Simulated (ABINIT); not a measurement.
# Run report: SnO2, geometry relaxation (part 1 of 4)

The run: geometry relaxation of SnO2 (P4₂/mnm, 6 atoms in the cell). Method and program: Kohn-Sham DFT of a periodic cell, PBE, JTH PAW PBE v2.0, no spin polarisation (ABINIT 10.8.3).

The structure derives from an entry of the Crystallography Open Database.

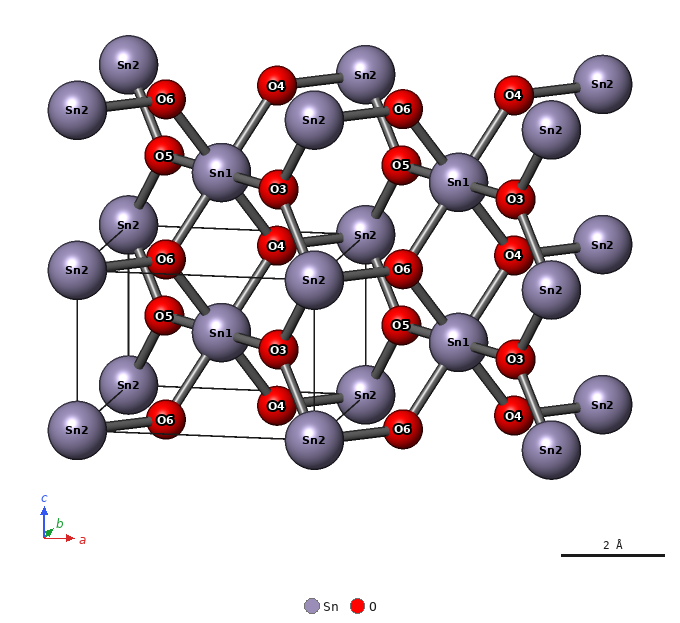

Figure 1. The structure as given in the input (ball-and-stick view of the cell of the calculation, repeated 2 × 1 × 2, seen slightly off an axis; atoms are numbered from 1 in the order of the input). Near neighbours in the crystal (not all of them lie inside the picture): Sn has 6 O at 2.05 to 2.06 Å; O has 3 Sn at 2.05 to 2.06 Å.

### Results in brief

- outcome: converged
- space group (tolerance 0.01 Å): P4₂/mnm (136)
- electrons treated: 52
- free energy: −5553.1793 eV
- Fermi energy: 5.039 eV
- gap on the k-point mesh: 0.71 eV
- pressure: −0.02 GPa
- final volume: 75.17 Å³
- largest force (length of the vector) at the end: 0.002 eV/Å
- final cell: a = 4.820 Å, b = 4.820 Å, c = 3.235 Å, α = 90.00°, β = 90.00°, γ = 90.00°
- hardware: 1 thread of Arm Neoverse V2, 24 GiB of memory available, shared host

### Input
```
pp_dirpath "./"
pseudos "Sn.GGA_PBE-JTH.xml, O.GGA_PBE-JTH.xml"

acell 4.738 4.738 3.1865 Angstrom
rprim
     1.0000000000     0.0000000000     0.0000000000
     0.0000000000     1.0000000000     0.0000000000
     0.0000000000     0.0000000000     1.0000000000
ntypat 2
znucl 50 8
natom 6
typat 1 1 2 2 2 2
xcart
     4.4767611892     4.4767611892     3.0108061481
     0.0000000000     0.0000000000     0.0000000000
     7.2263879117     1.7271344668     3.0108061481
     6.2038956560     6.2038956560     0.0000000000
     1.7271344668     7.2263879117     3.0108061481
     2.7496267224     2.7496267224     0.0000000000
chkprim 0
chksymtnons 0
tolsym 1.0e-6

ecut 23.0
pawecutdg 45.0
pawxcdev 0
pawovlp -1

kptopt 1
ngkpt 3 3 4
nshiftk 1
shiftk 0.0 0.0 0.0

ixc 11

nband 32
occopt 3
tsmear 0.05 eV

nstep 100
tolvrs 1.0e-9

iomode 3
prtwf 0
prtden 0
prteig 0
prtebands 0

ionmov 2
ntime 60
tolmxf 0.0005
optcell 2
dilatmx 1.08
ecutsm 0.5
```

Launch command:
```bash
abinit run.abi > log 2>&1
```

### What the program printed
```
.Version 10.8.3 of ABINIT
 Symmetries : space group P4_2/m n m (#136); Bravais tP (primitive tetrag.)
================================================================================
 Values of the parameters that define the memory need of the present run
     intxc =       0    ionmov =       2      iscf =      17    lmnmax =      18
     lnmax =       6     mgfft =      45  mpssoang =       3    mqgrid =    3001
     natom =       6  nloc_mem =       2    nspden =       1   nspinor =       1
    nsppol =       1      nsym =      16    n1xccc =       1    ntypat =       2
    occopt =       3   xclevel =       2
       mpw =        3220          nfft =       60750          nkpt =           9
 PAW method is used; the additional fine FFT grid is defined by:
   mgfftf=        60    nfftf =    144000
================================================================================
================================================================================

--------------------------------------------------------------------------------
------------- Echo of variables that govern the present computation ------------
--------------------------------------------------------------------------------
 -outvars: echo values of preprocessed input variables --------
            acell      8.9535223846E+00  8.9535223846E+00  6.0216123002E+00 Bohr
              amu      1.18710000E+02  1.59994000E+01
          chkprim           0
      chksymtnons           0
          dilatmx      1.08000000E+00
             ecut      2.30000000E+01 Hartree
           ecutsm      5.00000000E-01 Hartree
           ionmov           2
              ixc          11
         kptrlatt        3    0    0      0    3    0      0    0    4
          kptrlen      2.40864492E+01
            natom           6
            nband          32
            ngfft          45      45      30
          ngfftdg          60      60      40
             nkpt           9
            nstep         100
             nsym          16
            ntime          60
           ntypat           2
           occopt           3
          optcell           2
        pawecutdg      4.50000000E+01 Hartree
          pawovlp     -1.0000000000E+00
         pawxcdev           0
           prtden           0
        prtebands           0
           prteig           0
            prtwf           0
          spgroup         136
           tolmxf      5.00000000E-04
           tolsym      1.00000000E-06
           tolvrs      1.00000000E-09
           tsmear      1.83746611E-03 Hartree
            typat      1  1  2  2  2  2
           useylm           1
           xangst      2.3689999992E+00  2.3689999992E+00  1.5932499995E+00
                      -8.1375190925E-10 -8.1375190925E-10 -5.2985843976E-10
                       3.8240397990E+00  9.1396019936E-01  1.5932499995E+00
                       3.2829601994E+00  3.2829601994E+00 -5.2985843976E-10
                       9.1396019936E-01  3.8240397990E+00  1.5932499995E+00
                       1.4550397990E+00  1.4550397990E+00 -5.2985843976E-10
            xcart      4.4767611907E+00  4.4767611907E+00  3.0108061491E+00
                      -1.5377682429E-09 -1.5377682429E-09 -1.0012873367E-09
                       7.2263879147E+00  1.7271344668E+00  3.0108061491E+00
                       6.2038956591E+00  6.2038956591E+00 -1.0012873367E-09
                       1.7271344668E+00  7.2263879147E+00  3.0108061491E+00
                       2.7496267224E+00  2.7496267224E+00 -1.0012873367E-09
             xred      4.9999999983E-01  4.9999999983E-01  4.9999999983E-01
                      -1.7175008638E-10 -1.7175008638E-10 -1.6628226573E-10
                       8.0709999979E-01  1.9289999987E-01  4.9999999983E-01
                       6.9289999987E-01  6.9289999987E-01 -1.6628226573E-10
                       1.9289999987E-01  8.0709999979E-01  4.9999999983E-01
                       3.0709999979E-01  3.0709999979E-01 -1.6628226573E-10
            znucl       50.00000    8.00000

================================================================================

 chkinp: Checking input parameters for consistency.

================================================================================
== DATASET  1 ==================================================================

--- !DatasetInfo
iteration_state: {dtset: 1, }
dimensions: {natom: 6, nkpt: 9, mband: 32, nsppol: 1, nspinor: 1, nspden: 1, mpw: 3220, }
cutoff_energies: {ecut:  23.0, pawecutdg:  45.0, }
electrons: {nelect:   5.20000000E+01, charge:   0.00000000E+00, occopt:   3.00000000E+00, tsmear:   1.83746611E-03, }
meta: {optdriver: 0, ionmov: 2, optcell: 2, iscf: 17, paral_kgb: 0, }
...

 Exchange-correlation functional for the present dataset will be:
  GGA: Perdew-Burke-Ernzerhof functional - ixc=11
  J.P.Perdew, K.Burke, M.Ernzerhof, PRL 77, 3865 (1996)

 Real(R)+Recip(G) space primitive vectors, cartesian coordinates (Bohr,Bohr^-1):
 R(1)=  8.9535224  0.0000000  0.0000000  G(1)=  0.1116879  0.0000000  0.0000000
 R(2)=  0.0000000  8.9535224  0.0000000  G(2)=  0.0000000  0.1116879  0.0000000
 R(3)=  0.0000000  0.0000000  6.0216123  G(3)=  0.0000000  0.0000000  0.1660685
 Unit cell volume ucvol=  4.8272594E+02 bohr^3
 Angles (23,13,12)=  9.00000000E+01  9.00000000E+01  9.00000000E+01 degrees

 Coarse grid specifications (used for wave-functions):

 getcut: wavevector=  0.0000  0.0000  0.0000  ngfft=  45  45  30
         ecut(hartree)=     26.827   => boxcut(ratio)=   2.10769

 Fine grid specifications (used for densities):

 getcut: wavevector=  0.0000  0.0000  0.0000  ngfft=  60  60  40
         ecut(hartree)=     52.488   => boxcut(ratio)=   2.03682

--- Pseudopotential description ------------------------------------------------
- pspini: atom type   1  psp file is ./Sn.GGA_PBE-JTH.xml
 Pseudopotential format is: paw10
 basis_size (lnmax)=  6 (lmn_size= 18), orbitals=   0   0   1   1   2   2
 Spheres core radius: rc_sph= 2.51086398
 Shapefunction is BESSEL type: shapef(r,l)=aa(1,l)*jl(q(1,l)*r)+aa(2,l)*jl(q(2,l)*r)
 Radius for shape functions =  1.40702157
 Compensation charge density is not taken into account in XC energy/potential

- pspini: atom type   2  psp file is ./O.GGA_PBE-JTH.xml
 Pseudopotential format is: paw10
 basis_size (lnmax)=  4 (lmn_size=  8), orbitals=   0   0   1   1
 Spheres core radius: rc_sph= 1.41465230
 Shapefunction is SIN type: shapef(r)=[sin(pi*r/rshp)/(pi*r/rshp)]**2
 Radius for shape functions =  1.20231231
 Compensation charge density is not taken into account in XC energy/potential

   3.63013204E+03                                ecore*ucvol(ha*bohr**3)
--------------------------------------------------------------------------------

================================================================================

=== [ionmov= 2] Broyden-Fletcher-Goldfarb-Shanno method (forces)
================================================================================

--- Iteration: ( 1/60) Internal Cycle: (1/1)
--------------------------------------------------------------------------------

---SELF-CONSISTENT-FIELD CONVERGENCE--------------------------------------------

--- !BeginCycle
iteration_state: {dtset: 1, itime: 1, icycle: 1, }
solver: {iscf: 17, nstep: 100, nline: 4, wfoptalg: 10, }
tolerances: {tolvrs: 1.00E-09, }
...

     iter   Etot(hartree)      deltaE(h)  residm     nres2
 ETOT  1  -203.86571933728    -2.039E+02 4.072E-01 6.932E+01
 ETOT  2  -204.09071901144    -2.250E-01 3.682E-02 2.078E+01
 ETOT  3  -204.07115950662     1.956E-02 4.121E-03 1.630E+00
 ETOT  4  -204.07147595339    -3.164E-04 6.494E-03 4.563E-02
 ETOT  5  -204.07146869490     7.258E-06 2.208E-03 4.561E-03
 ETOT  6  -204.07147970382    -1.101E-05 3.176E-03 7.580E-05
 ETOT  7  -204.07148005079    -3.470E-07 1.064E-03 1.464E-05
 ETOT  8  -204.07148015929    -1.085E-07 1.874E-03 1.582E-06
 ETOT  9  -204.07148016097    -1.685E-09 5.906E-04 2.123E-07
 ETOT 10  -204.07148016125    -2.744E-10 9.000E-04 1.603E-08
 ETOT 11  -204.07148016125    -1.052E-12 4.084E-04 3.244E-09
 ETOT 12  -204.07148016125    -6.992E-12 6.121E-04 1.403E-10

 At SCF step   12       nres2   =  1.40E-10 < tolvrs=  1.00E-09 =>converged.

 Cartesian components of stress tensor (hartree/bohr^3)
  sigma(1 1)= -3.15012175E-04  sigma(3 2)=  0.00000000E+00
  sigma(2 2)= -3.15012175E-04  sigma(3 1)=  0.00000000E+00
  sigma(3 3)= -4.10219191E-04  sigma(2 1)=  0.00000000E+00

--- !ResultsGS
iteration_state: {dtset: 1, itime: 1, icycle: 1, }
comment   : Summary of ground state results
lattice_vectors:
- [  8.9535224,   0.0000000,   0.0000000, ]
- [  0.0000000,   8.9535224,   0.0000000, ]
- [  0.0000000,   0.0000000,   6.0216123, ]
lattice_lengths: [   8.95352,    8.95352,    6.02161, ]
lattice_angles: [ 90.000,  90.000,  90.000, ] # degrees, (23, 13, 12)
lattice_volume:   4.8272594E+02
convergence: {deltae: -6.992E-12, res2:  1.403E-10, residm:  6.121E-04, diffor: null, }
etotal    :  -2.04071480E+02
entropy   :   0.00000000E+00
fermie    :   2.14571677E-01
cartesian_stress_tensor: # hartree/bohr^3
- [ -3.15012175E-04,   0.00000000E+00,   0.00000000E+00, ]
- [  0.00000000E+00,  -3.15012175E-04,   0.00000000E+00, ]
- [  0.00000000E+00,   0.00000000E+00,  -4.10219191E-04, ]
pressure_GPa:   1.0202E+01
xred      :
- [  5.0000E-01,   5.0000E-01,   5.0000E-01, Sn]
- [ -1.7175E-10,  -1.7175E-10,  -1.6628E-10, Sn]
- [  8.0710E-01,   1.9290E-01,   5.0000E-01,  O]
- [  6.9290E-01,   6.9290E-01,  -1.6628E-10,  O]
- [  1.9290E-01,   8.0710E-01,   5.0000E-01,  O]
- [  3.0710E-01,   3.0710E-01,  -1.6628E-10,  O]
cartesian_forces: # hartree/bohr
- [ -0.00000000E+00,   1.44560290E-19,  -0.00000000E+00, ]
- [ -0.00000000E+00,   1.44560290E-19,  -0.00000000E+00, ]
- [ -3.57691230E-03,   3.57691230E-03,  -0.00000000E+00, ]
- [  3.57691230E-03,   3.57691230E-03,  -0.00000000E+00, ]
- [  3.57691230E-03,  -3.57691230E-03,  -0.00000000E+00, ]
- [ -3.57691230E-03,  -3.57691230E-03,  -0.00000000E+00, ]
force_length_stats: {min:   1.44560290E-19, max:   5.05851789E-03, mean:   3.37234526E-03, }
...

 Integrated electronic density in atomic spheres:
 ------------------------------------------------
 Atom  Sphere_radius  Integrated_density
    1        2.51086         12.20140130
    2        2.51086         12.20140130
    3        1.41465          4.60016021
    4        1.41465          4.60016021
    5        1.41465          4.60016021
    6        1.41465          4.60016021

---OUTPUT-----------------------------------------------------------------------

 Cartesian coordinates (xcart) [bohr]
  4.47676119073777E+00  4.47676119073777E+00  3.01080614910129E+00
 -1.53776824290853E-09 -1.53776824290853E-09 -1.00128733665256E-09
  7.22638791470054E+00  1.72713446677500E+00  3.01080614910129E+00
  6.20389565905054E+00  6.20389565905054E+00 -1.00128733665256E-09
  1.72713446677500E+00  7.22638791470054E+00  3.01080614910129E+00
  2.74962672242500E+00  2.74962672242500E+00 -1.00128733665256E-09
 Reduced coordinates (xred)
  4.99999999828250E-01  4.99999999828250E-01  4.99999999833718E-01
 -1.71750086375155E-10 -1.71750086375155E-10 -1.66282265734452E-10
  8.07099999791073E-01  1.92899999865427E-01  4.99999999833718E-01
  6.92899999865427E-01  6.92899999865427E-01 -1.66282265734452E-10
  1.92899999865427E-01  8.07099999791073E-01  4.99999999833718E-01
  3.07099999791073E-01  3.07099999791073E-01 -1.66282265734452E-10
 Cartesian forces (fcart) [Ha/bohr]; max,rms= 3.57691E-03 2.38461E-03 (free atoms)
 -0.00000000000000E+00  1.44560289664734E-19 -0.00000000000000E+00
 -0.00000000000000E+00  1.44560289664734E-19 -0.00000000000000E+00
 -3.57691230447537E-03  3.57691230447537E-03 -0.00000000000000E+00
  3.57691230447537E-03  3.57691230447537E-03 -0.00000000000000E+00
  3.57691230447537E-03 -3.57691230447537E-03 -0.00000000000000E+00
 -3.57691230447537E-03 -3.57691230447537E-03 -0.00000000000000E+00
 Gradient of E wrt nuclear positions in reduced coordinates (gred)
 -0.00000000000000E+00 -1.29432378943038E-18 -0.00000000000000E+00
 -0.00000000000000E+00 -1.29432378943038E-18 -0.00000000000000E+00
  3.20259643856964E-02 -3.20259643856964E-02 -0.00000000000000E+00
 -3.20259643856964E-02 -3.20259643856964E-02 -0.00000000000000E+00
 -3.20259643856964E-02  3.20259643856964E-02 -0.00000000000000E+00
  3.20259643856964E-02  3.20259643856964E-02  0.00000000000000E+00
 Scale of Primitive Cell (acell) [bohr]
  8.95352238455107E+00  8.95352238455107E+00  6.02161230020515E+00
 Real space primitive translations (rprimd) [bohr]
  8.95352238455107E+00  0.00000000000000E+00  0.00000000000000E+00
  0.00000000000000E+00  8.95352238455107E+00  0.00000000000000E+00
  0.00000000000000E+00  0.00000000000000E+00  6.02161230020515E+00
 Unitary Cell Volume (ucvol) [Bohr^3]=  4.82725940759573E+02
 Angles (23,13,12)= [degrees]
  9.00000000000000E+01  9.00000000000000E+01  9.00000000000000E+01
 Lengths [Bohr]
  8.95352238455107E+00  8.95352238455107E+00  6.02161230020515E+00
 Stress tensor in cartesian coordinates (strten) [Ha/bohr^3]
 -3.15012174918921E-04  0.00000000000000E+00  0.00000000000000E+00
  0.00000000000000E+00 -3.15012174918921E-04  0.00000000000000E+00
  0.00000000000000E+00  0.00000000000000E+00 -4.10219191006320E-04
 Total energy (etotal) [Ha]= -2.04071480161254E+02

--- Iteration: ( 2/60) Internal Cycle: (1/1)
--------------------------------------------------------------------------------

---SELF-CONSISTENT-FIELD CONVERGENCE--------------------------------------------
```
